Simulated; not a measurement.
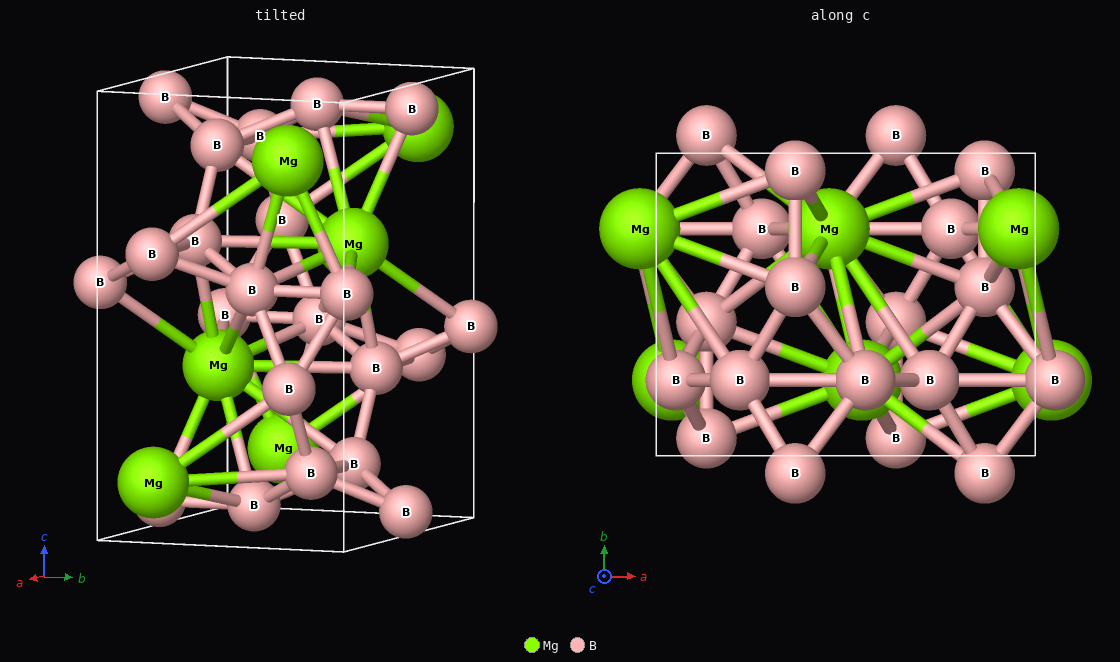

We look at a ball-and-stick model of the crystal slightly off an axis and along the c axis. The edges of the conventional unit cell are marked.

MgB4, space group Pnma (No. 62), a = 5.483 Å, b = 4.380 Å, c = 7.399 Å, α = 90.00°, β = 90.00°, γ = 90.00°. The structure comes from a structure listed in the Materials Project. Earlier steps of the study, as a rule a relaxation of our own, may have changed the cell and positions, so they can lie some per cent off the listed ones. It went into a calculation with the program.

This one geometry was computed with an electronic-structure code (DFT, plane waves, PAW) at four levels of theory: PBE0, PBE, HSE06 and r2SCAN. It was relaxed beforehand with r2SCAN.

> Which level gives the highest pressure at this volume, and what does that say about its equilibrium volume?

Highest: PBE (1.3 GPa), which points to the largest equilibrium volume. Lowest, with the smallest volume: PBE0 (-1.1 GPa) and HSE06 (-1.0 GPa). Levels within 0.5 GPa of each other can't be told apart.

> How does the band gap change with the level of theory?

PBE: a gap of 0.37 eV, indirect; r2SCAN: a gap of 0.44 eV, indirect; HSE06: a gap of 0.67 eV, indirect; PBE0: a gap of 1.26 eV, indirect.

> Collect the results in a table.

| level | cutoff (eV) | k-mesh of the run's cell | gap (eV) | pressure (GPa) |
| --- | --- | --- | --- | --- |
| PBE0 | 420 | 4×4×2 | 1.26 | -1.1 |
| PBE | 420 | 6×6×4 | 0.37 | 1.3 |
| HSE06 | 420 | 4×4×2 | 0.67 | -1.0 |
| r2SCAN | 500 | 6×6×4 | 0.44 | 0.0 |

Gaps are taken on the k-mesh, the band path or extra points of each run.

Wall times with 20 atoms in the input: r2SCAN single point, 15 s; PBE band structure, 16 s; HSE06 single point, 85 s; PBE0 single point, 97 s. They ran on one NVIDIA H100 GPU, with 2 threads of AMD EPYC 7R13 (Zen 3). This isn't a like-for-like benchmark. The hosts were shared with other jobs. The program was a development build.
